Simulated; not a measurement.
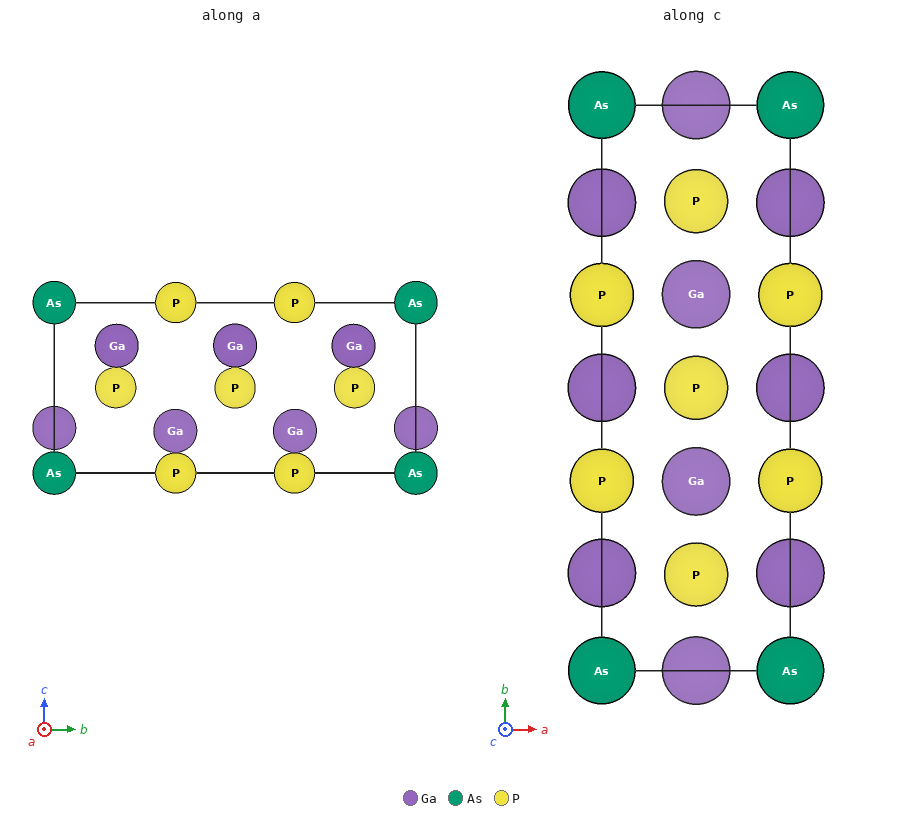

Shown here is a spheres-only view of the crystal, taken along the a axis and along the c axis. The parallelepiped is the conventional unit cell.

Ga$_{6}$AsP$_{5}$, space group Pmm2 (No. 25), a = 3.92 Å, b = 11.76 Å, c = 5.54 Å, α = 90.00°, β = 90.00°, γ = 90.00°.

Calculation details: unnamed code, DFT PBE, scalar-relativistic, plane waves, PAW; E_cut = 420 eV, k-points about 0.20 Å⁻¹ apart, Gaussian smearing of 0.1 eV, no spin polarisation.

### What is the band gap, if any?

A semiconductor at this level, with a gap of 1.25 eV on the k-mesh (the true edges may lie between mesh points, so the gap can be somewhat smaller).

The structure was taken from a structure based on an entry of the Crystallography Open Database. The geometry was optimised with DFT PBE, scalar-relativistic, plane waves, PAW.

Run time: the PBE cell relaxation behind this (12 atoms in its input) took 2.7 min (wall time) on 2 threads of Intel Xeon 6975P-C (Granite Rapids), with a peak memory of 1.1 GiB. The host was shared, so the time is rough. The program was a development build.
